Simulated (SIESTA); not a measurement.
# Energy of HfS3 along an even scaling of the cell

System: HfS3 (P2₁/m, 8 atoms in the cell).
Method: Kohn-Sham DFT of a periodic cell, PBEsol, PseudoDojo 0.4 standard, converted to PSML, no spin polarisation (SIESTA 5.4.2).

The 7 runs differ only in the geometry, by an even scaling of the cell at fixed fractional positions. The structure derives from a Materials Project entry.

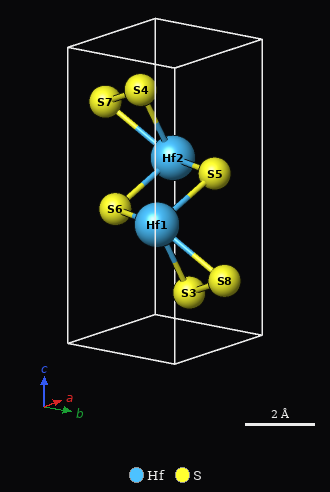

Figure 1. The structure of run 4 (ball-and-stick view of the cell of the calculation, seen at an oblique angle; atoms are numbered from 1 in the order of the input). An atom can appear more than once, as a periodic image.

## Input of run 4
```
SystemName                      HfS3
SystemLabel                     HfS3
NumberOfSpecies                 2
NumberOfAtoms                   8
%block ChemicalSpeciesLabel
  1  72 Hf
  2  16 S
%endblock ChemicalSpeciesLabel

LatticeConstant                 1.0 Ang
%block LatticeVectors
     5.1340115123     0.0000000000     0.0000000000
     0.0000000000     3.5988844500     0.0000000000
    -1.2058819440     0.0000000000     9.0894540011
%endblock LatticeVectors
AtomicCoordinatesFormat         Fractional
%block AtomicCoordinatesAndAtomicSpecies
     0.7144151500     0.2500000000     0.3486404600  1  Hf
     0.2855848500     0.7500000000     0.6513595400  1  Hf
     0.4728427800     0.7500000000     0.1780485500  2  S
     0.5271572200     0.2500000000     0.8219514500  2  S
     0.7622976400     0.7500000000     0.5519010100  2  S
     0.2377023600     0.2500000000     0.4480989900  2  S
     0.1242709600     0.2500000000     0.8218152200  2  S
     0.8757290400     0.7500000000     0.1781847800  2  S
%endblock AtomicCoordinatesAndAtomicSpecies

%block kgrid.MonkhorstPack
    4   0   0  0.0
    0   5   0  0.0
    0   0   2  0.0
%endblock kgrid.MonkhorstPack
XC.Functional                   GGA
XC.Authors                      PBEsol
PAO.BasisSize                   DZP
PAO.EnergyShift                 0.003 Ry
Mesh.Cutoff                     800 Ry
OccupationFunction              FD
ElectronicTemperature           0.05 eV
MaxSCFIterations                120
SCF.MustConverge                false
SCF.Mixer.Method                Pulay
SCF.Mixer.Weight                0.25
SCF.Mixer.History               8
SCF.DM.Tolerance                5.0e-05
SCF.H.Tolerance                 1.0e-03 eV
WriteForces                     true
Charge.Mulliken                 end
%block PAO.Basis
  Hf 5
  n=5 0 2
    3.241 0.000
  n=6 0 2
    8.114 0.000
  n=5 1 2
    3.929 0.000
  n=6 1 1
    8.114
  n=5 2 2
    7.842 0.000
%endblock PAO.Basis
```

Command:
```bash
siesta HfS3.fdf > HfS3.out 2>&1
```

Run 5 differs from it as follows:
```diff
-     5.1340115123     0.0000000000     0.0000000000
-     0.0000000000     3.5988844500     0.0000000000
-    -1.2058819440     0.0000000000     9.0894540011
+     5.1680125794     0.0000000000     0.0000000000
+     0.0000000000     3.6227188165     0.0000000000
+    -1.2138681499     0.0000000000     9.1496508150
```

## Results, with one run withheld

| run | volume per atom (Å³) | free energy per atom, from the lowest run given (meV) | pressure (GPa) | gap on the mesh (eV) |
| --- | --- | --- | --- | --- |
| 1 | 19.733 | 21.36 | 6.43 | 0.79 |
| 2 | 20.153 | 7.99 | 3.83 | 0.84 |
| 3 | 20.573 | 1.09 | 1.49 | 0.88 |
| 4 | 20.993 | 0.00 | −0.60 | 0.93 |
| 5 | 21.413 | ? | ? | ? |
| 6 | 21.833 | 12.93 | −4.20 | 1.00 |
| 7 | 22.252 | 25.97 | −5.72 | 1.03 |

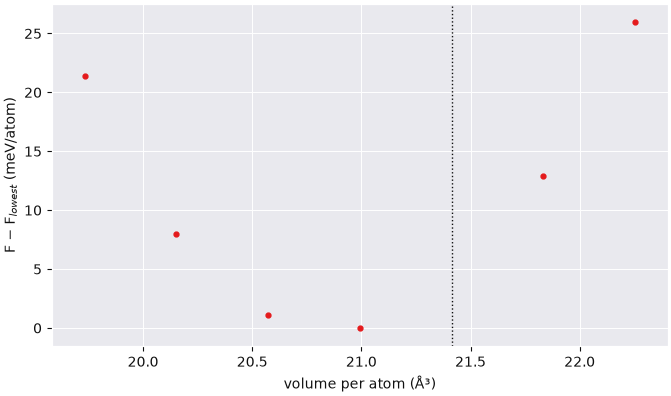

Figure 2. Free energy per atom of the runs given; the dotted line marks run 5.

Estimate the energy of run 5 from the others.

A cubic polynomial in V^(−2/3) (the Birch–Murnaghan form), fitted to the 6 runs given, misses them by at most 0.01 meV per atom. With x = V^(−2/3) − 0.13183 Å⁻², it reads F = −0.2433 − 187.15 x + 8.5918e+05 x² + 7.5654e+05 x³ (meV per atom). At run 5 it gives 4.11 meV per atom, and the run itself gives 4.11. The slope of the fit gives a pressure −dF/dV of −2.50 GPa there, and the run prints −2.49 GPa. The fit has its minimum at 20.866 Å³ per atom, where V d²F/dV² gives 102 GPa. Cell shape and fractional positions are held, so this is the stiffness under even scaling; the relaxed bulk modulus wasn't computed and can be far lower in a crystal of layers, chains or molecules like this one. The gap on the mesh goes, without turning, from 0.79 eV in run 1 to 1.03 eV in run 7; run 5 has 0.96 eV. These are gaps of this functional on this mesh, which can miss the band edges; they aren't the measured gap.

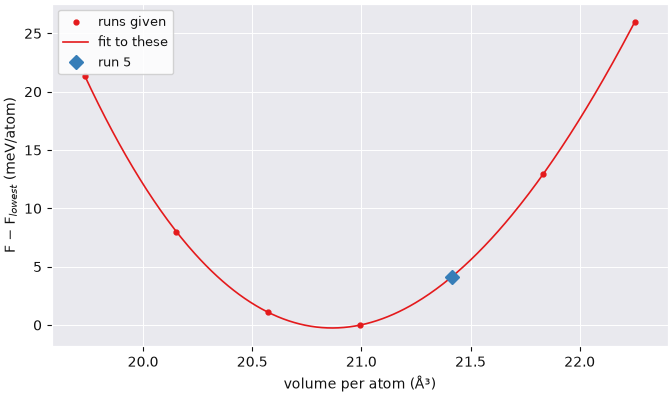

Figure 3. The fit and the withheld run.

## Some lines of the output (run 5)
```
[...]
outcell: Cell volume (Ang**3)        :    171.3021
stepf: Fermi-Dirac step function
siesta: Etot    =     -4870.187570
siesta: FreeEng =     -4870.187570
        iscf     Eharris(eV)        E_KS(eV)     FreeEng(eV)     dDmax    Ef(eV) dHmax(eV)
siesta: E_KS(eV) =            -4875.1079
siesta: E_KS - E_eggbox =     -4875.1079
siesta: Etot    =     -4875.107878
siesta: FreeEng =     -4875.107886
siesta:         Fermi =      -5.034589
siesta: Cell volume =        171.302109 Ang**3
    Orbital volume contribution        =           6.528879 eV
```

Notes: Points of doubt noted for this run: mulliken charges of long orbitals. Spin–orbit coupling is left out, which matters for Hf. With a small basis of atomic orbitals these values can differ much from converged plane-wave results.

Timing: 7 timed runs behind this (PBEsol single point; inputs of 8 atoms) took 91 to 98 s of wall time each (median 95 s), on one thread of AMD EPYC 9R45 (Zen 5). The hosts were shared with other jobs, which can slow a run.
